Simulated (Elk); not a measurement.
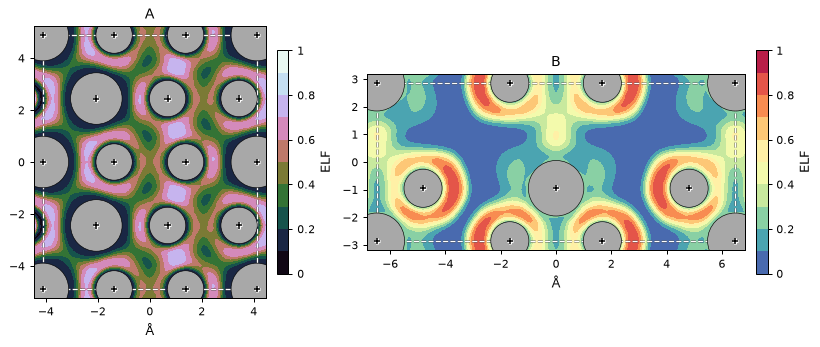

The electron localisation function of 2 systems, each on a plane through atoms (crosses mark nuclei in the plane; grey discs cover the cores).

Computed with DFT, PBE, all-electron APW+lo, Dirac cores, scalar-relativistic bands in Elk 11.2.3 (patched build).

System 1: TiSi₂, the (101) plane of the conventional cell. Space group Fddd; computed without spin polarisation.

```
CELL_PARAMETERS angstrom
4.77300 0.00000 0.00000
0.00000 8.23600 0.00000
0.00000 0.00000 8.52300
ATOMIC_POSITIONS crystal
Ti 0.75000 0.25000 0.25000
Ti 0.25000 0.75000 0.25000
Ti 0.25000 0.25000 0.75000
Ti 0.75000 0.75000 0.75000
Ti 0.50000 0.00000 0.00000
Ti 0.00000 0.50000 0.00000
Ti 0.00000 0.00000 0.50000
Ti 0.50000 0.50000 0.50000
Si 0.25000 0.08300 0.25000
Si 0.75000 0.58300 0.25000
Si 0.75000 0.08300 0.75000
Si 0.25000 0.58300 0.75000
Si 0.25000 0.41700 0.25000
Si 0.75000 0.91700 0.25000
Si 0.75000 0.41700 0.75000
Si 0.25000 0.91700 0.75000
Si 0.00000 0.16700 0.00000
Si 0.50000 0.66700 0.00000
Si 0.50000 0.16700 0.50000
Si 0.00000 0.66700 0.50000
Si 0.50000 0.33300 0.00000
Si 0.00000 0.83300 0.00000
Si 0.00000 0.33300 0.50000
Si 0.50000 0.83300 0.50000
```

System 2: WSe₂, the (110) plane of the conventional cell. Space group P6₃/mmc.

> Match each panel to its system.

Panel A is system 1, TiSi₂: the plane holds Ti and Si. Ti–Si (2.54 Å): the ELF peaks at about 0.70 in the valence shell of Si, 1.0 Å from its nucleus, and is about 0.40 at the midpoint. Panel B is system 2, WSe₂: the plane holds W and Se. W–Se (2.53 Å): the ELF peaks at about 0.75 in the valence shell of Se, 1.0 Å from its nucleus, and is about 0.55 at the midpoint.

Of two timed runs behind this (inputs of 6 atoms), the shorter took 2.6 min of wall time and the longer 4.4 min, on 2 threads of Arm Neoverse V1 or Intel Xeon Platinum 8223CL (Skylake/Cascade Lake). Launch command: `OMP_NUM_THREADS=2 elk`. The hosts were shared with other jobs, which can slow a run.
